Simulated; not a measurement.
# What a change does: single-point calculation on Ti₂C

System: Ti₂C (3 atoms in the cell).
Method of the first run: DFT, PBE, plane waves, PAW, Ueff = 1 eV on Ti d, no spin polarisation.

The structure derives from a Materials Project entry. Text and figures count atoms from 1; the logs count them from 0 in places.

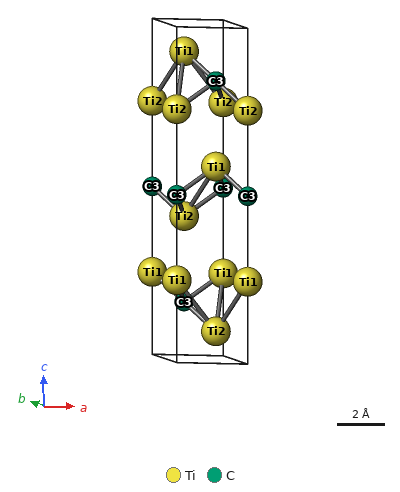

Figure 1. The input geometry (ball-and-stick view of the cell 3 times as large as that of the calculation, set on its symmetry axes, seen slightly off an axis; atoms are numbered from 1 in the order of the input). An atom can appear more than once, as a periodic image.

### The input, the first run
```yaml
crystal:
  lattice:
    - [3.0835144343, 0.0, 0.0]
    - [0.0, 5.1451374836, 0.0]
    - [1.5417572171, -0.9239851507, 2.50545353]
  atoms:
    - { symbol: Ti, position: [0.7546916349, 0.7359250954, 0.4906167303] }
    - { symbol: Ti, position: [0.2453083651, 0.2640749046, 0.5093832697] }
    - { symbol: C, position: [0.5, 0.5, 0.0] }
basis:
  ecutwfc: 420
kpoints:
  mp_grid: { grid: [11, 7, 14] }
hamiltonian:
  xc: pbe
  hubbard: { sites: [{ species: Ti, l: d, u_eff: 1.0 }], double_counting: fll }
scf:
  occupations: { method: gaussian, width: 0.1 }
output:
  forces: true
  eigenvalues: true
  stress: true
```

Command:
```bash
dft run input.yaml --threads 2 --pin off --max-ram 5120MiB --backend cpu --events-out ev --progress --plain --runs-dir out
```

Hardware: 2 threads of Arm Neoverse V2, 24 GiB of memory available, shared host.

### Output, shortened to warnings, some set-up lines, iterations and results (the first run)
```
Warning: crystal.symmetry: narrowed to the stabiliser of the k-point mesh — unitary ops 12 → 2; excluded 10 operations that carry a point of the 11×7×14 mesh (shift [0, 0, 0]) off the mesh (the run samples exactly the mesh kpoints.mp_grid names, as under crystal.symmetry.detect: false, and its converged state has the mesh's symmetry, not the crystal's; ε∞, the Born charges and the force constants …
Basis set: ecut = 420 eV, 785 PW (Γ), exchange–correlation on 48×72×48 points (8 copies of the dense FFT grid, shifted against one another)
Symmetry: 2 space group operations
k-points: 540 of 1078
Initial density: superposition of atomic densities (chi_scale 0.1, normalization cell, long waves of neutral atoms under a Hubbard term (reshape's long-wave potential 0.03 eV rms, cloud 2.36 Å wide))
[...]
SCF iter   1: F=—  HF=-5251.992692 eV  |F-HF|=—  |Δ(HF+E_count)|=         —  Δρ=1.14e-1  dr2=8.54e0  ethr=3.10e-3  ⟨swp⟩=4.1  Hψ=37537  notcnv=0
SCF iter   2: F=—  HF=-5250.275445 eV  |F-HF|=—  |Δ(HF+E_count)|=    1.72e0  Δρ=2.75e-2  dr2=5.07e-1  ethr=3.10e-3  ⟨swp⟩=2.7  Hψ=23279  notcnv=0  defer=4
SCF iter   3: F=—  HF=-5250.228102 eV  |F-HF|=—  |Δ(HF+E_count)|=   4.73e-2  Δρ=1.59e-2  dr2=1.34e-1  ethr=1.81e-3  ⟨swp⟩=2.0  Hψ=16015  notcnv=0  defer=1
SCF iter   4: F=—  HF=-5250.211827 eV  |F-HF|=—  |Δ(HF+E_count)|=   1.63e-2  Δρ=2.52e-3  dr2=6.92e-3  ethr=4.77e-4  ⟨swp⟩=2.0  Hψ=14473  notcnv=0  defer=1
SCF iter   5: F=—  HF=-5250.210202 eV  |F-HF|=—  |Δ(HF+E_count)|=   1.62e-3  Δρ=8.55e-4  dr2=4.48e-4  ethr=2.47e-5  ⟨swp⟩=2.0  Hψ=12908  notcnv=0  defer=1
SCF iter   6: F=—  HF=-5250.210153 eV  |F-HF|=—  |Δ(HF+E_count)|=   4.98e-5  Δρ=2.02e-4  dr2=1.98e-5  ethr=1.60e-6  ⟨swp⟩=2.0  Hψ=13103  notcnv=0  defer=1
SCF iter   7: F=—  HF=-5250.210149 eV  |F-HF|=—  |Δ(HF+E_count)|=   3.35e-6  Δρ=5.00e-5  dr2=1.30e-6  ethr=7.07e-8  ⟨swp⟩=2.1  Hψ=13500  notcnv=0  defer=1
SCF iter   8: F=—  HF=-5250.210149 eV  |F-HF|=—  |Δ(HF+E_count)|=   3.60e-7  Δρ=1.49e-5  dr2=1.02e-7  ethr=3.57e-10  ⟨swp⟩=5.3  Hψ=45588  notcnv=0
SCF iter   9: F=-5250.210149 eV  HF=-5250.210149 eV  |F-HF|=1.68e-9  |Δ(HF+E_count)|=   1.21e-8  Δρ=3.75e-6  dr2=5.78e-9  ethr=3.57e-10  ⟨swp⟩=3.9  Hψ=28177  notcnv=0
SCF 1 converged in 9 iterations: F = -5250.210149 eV  dr2 = 5.78e-9
SCF converged after 9 iterations
Free energy (F): -5250.210149 eV
Harris-Foulkes:  -5250.210149 eV  (|F-HF|=1.68e-9)
Internal energy: -5250.199964 eV  (E = F + TS)
E sigma→0 (E₀):  -5250.205057 eV
Entropy (-TS):   -0.010185 eV (-3.395 meV/atom)
Fermi energy:    13.404755 eV
--- Per-component energies (eV) ---
  E_band       = -296.647204
  E_kinetic    = 634.607926
  E_local      = -1774.361080  (includes V_loc(G=0)·N_el)
  E_nonlocal   = 39.517361
  E_hartree    = 726.980885
  E_xc         = -244.856055
  E_vxc        = -305.985846  (∫ρ·V_xc dr)
  E_hubbard    = 2.020923  (on-site DFT+U / exact-exchange correction)
  E_vhub       = 1.209258  (the Hubbard potential's part of the band-sum identity)
  E_paw        = -2192.566334  (= ΣΔE_a)
  E_vpaw       = -345.596075  (= ΣTr[D̂ρ^β])
  E_aug_tail   = 0.000264  (compensation charges beyond the density's cutoff)
  E_ewald      = -2441.543854
  E_smearing   = -0.010185  (= −TS)
  E_closure    = 0.000000  (closes the sum)
  Σ components = -5250.210149   (vs F -5250.210149, Δ=0.00e0)
--- Forces (eV/Å), atoms counted from 1 ---
  atom   1  Ti    -0.00012784     0.02890288     0.00849124
  atom   2  Ti     0.00012784    -0.02890288    -0.00849124
  atom   3  C      0.00000000     0.00000000     0.00000000
  max |Σ_I F_I| component: 0.00e0 eV/Å
--- Stress (GPa, compression-positive) ---
        1.056998       0.004442       0.009147
        0.004442       1.217425       0.052780
        0.009147       0.052780       0.949644
  P = ⅓ Tr σ = 1.0747 GPa (10.747 kbar)
Occupation matrices written to [file]
```

The input of the second run differs as follows (lines with − go, lines with + come):
```diff
-  hubbard: { sites: [{ species: Ti, l: d, u_eff: 1.0 }], double_counting: fll }
```

What does this change do to the results?

The total energies belong to different models, so their difference says nothing on which is more stable or more accurate. The pressure goes from 1.07 to 0.03 GPa. The largest force goes from 0.030 to 0.004 eV/Å. The SCF takes 7 iterations against 9. On the same kind of shared host the second run took about 0.52 times as long. The two runs start from different initial densities, which also moves the count.

### Output, shortened to warnings, some set-up lines, iterations and results (the second run)
```
Warning: crystal.symmetry: narrowed to the stabiliser of the k-point mesh — unitary ops 12 → 2; excluded 10 operations that carry a point of the 11×7×14 mesh (shift [0, 0, 0]) off the mesh (the run samples exactly the mesh kpoints.mp_grid names, as under crystal.symmetry.detect: false, and its converged state has the mesh's symmetry, not the crystal's; ε∞, the Born charges and the force constants …
Basis set: ecut = 420 eV, 785 PW (Γ), exchange–correlation on 48×72×48 points (8 copies of the dense FFT grid, shifted against one another)
Symmetry: 2 space group operations
k-points: 540 of 1078
Initial density: superposition of atomic densities (neutral atoms: chi_scale 0, normalization atom), corrected by the library's trained network
[...]
SCF iter   1: F=—  HF=-5252.245322 eV  |F-HF|=—  |Δ(HF+E_count)|=         —  Δρ=7.46e-3  dr2=3.08e-2  ethr=1.77e-3  ⟨swp⟩=4.1  Hψ=40368  notcnv=0
SCF iter   2: F=—  HF=-5252.239853 eV  |F-HF|=—  |Δ(HF+E_count)|=   5.47e-3  Δρ=3.95e-3  dr2=1.10e-2  ethr=1.10e-4  ⟨swp⟩=1.0  Hψ=14041  notcnv=0
SCF iter   3: F=—  HF=-5252.237548 eV  |F-HF|=—  |Δ(HF+E_count)|=   2.31e-3  Δρ=8.50e-4  dr2=7.02e-4  ethr=3.92e-5  ⟨swp⟩=2.1  Hψ=11509  notcnv=0
SCF iter   4: F=—  HF=-5252.237404 eV  |F-HF|=—  |Δ(HF+E_count)|=   1.43e-4  Δρ=2.71e-4  dr2=3.85e-5  ethr=2.51e-6  ⟨swp⟩=2.0  Hψ=12398  notcnv=0
SCF iter   5: F=—  HF=-5252.237408 eV  |F-HF|=—  |Δ(HF+E_count)|=   3.79e-6  Δρ=8.26e-5  dr2=3.25e-6  ethr=1.37e-7  ⟨swp⟩=2.6  Hψ=15600  notcnv=0
SCF iter   6: F=—  HF=-5252.237408 eV  |F-HF|=—  |Δ(HF+E_count)|=   2.45e-7  Δρ=2.14e-5  dr2=1.76e-7  ethr=1.16e-8  ⟨swp⟩=2.0  Hψ=12757  notcnv=0
SCF iter   7: F=-5252.237408 eV  HF=-5252.237408 eV  |F-HF|=4.60e-9  |Δ(HF+E_count)|=   2.32e-8  Δρ=6.50e-6  dr2=1.58e-8  ethr=3.57e-10  ⟨swp⟩=4.2  Hψ=30255  notcnv=0
SCF 1 converged in 7 iterations: F = -5252.237408 eV  dr2 = 1.58e-8
SCF converged after 7 iterations
Free energy (F): -5252.237408 eV
Harris-Foulkes:  -5252.237408 eV  (|F-HF|=4.60e-9)
Internal energy: -5252.227431 eV  (E = F + TS)
E sigma→0 (E₀):  -5252.232420 eV
Entropy (-TS):   -0.009977 eV (-3.326 meV/atom)
Fermi energy:    13.240486 eV
--- Per-component energies (eV) ---
  E_band       = -296.521107
  E_kinetic    = 634.762495
  E_local      = -1776.289803  (includes V_loc(G=0)·N_el)
  E_nonlocal   = 40.013204
  E_hartree    = 728.478460
  E_xc         = -244.775180
  E_vxc        = -305.884132  (∫ρ·V_xc dr)
  E_paw        = -2192.873017  (= ΣΔE_a)
  E_vpaw       = -346.078054  (= ΣTr[D̂ρ^β])
  E_aug_tail   = 0.000264  (compensation charges beyond the density's cutoff)
  E_ewald      = -2441.543854
  E_smearing   = -0.009977  (= −TS)
  E_closure    = 0.000000  (closes the sum)
  Σ components = -5252.237408   (vs F -5252.237408, Δ=0.00e0)
--- Forces (eV/Å), atoms counted from 1 ---
  atom   1  Ti     0.00039815     0.00408640    -0.00070013
  atom   2  Ti    -0.00039815    -0.00408640     0.00070013
  atom   3  C      0.00000000     0.00000000     0.00000000
  max |Σ_I F_I| component: 0.00e0 eV/Å
--- Stress (GPa, compression-positive) ---
        0.067540       0.004022      -0.001394
        0.004022       0.079120      -0.008096
       -0.001394      -0.008096      -0.054521
  P = ⅓ Tr σ = 0.0307 GPa (0.307 kbar)
```

### The two runs side by side

```csv
quantity,the first run,the second run
outcome,converged,converged
free energy per atom (eV),−1750.0700,−1750.7458
"energy per atom, smearing taken to zero (eV)",−1750.0684,−1750.7441
gap on the mesh (eV),0.00,0.00
pressure (GPa),1.07,0.03
largest force (eV/Å),0.030,0.004
SCF iterations,9,7
irreducible k-points,540,540
plane waves at Γ,785,785
wall time (shared host),15 s,7.8 s
```

For both runs: Warnings: the k-point mesh lowers the symmetry that the run can use.
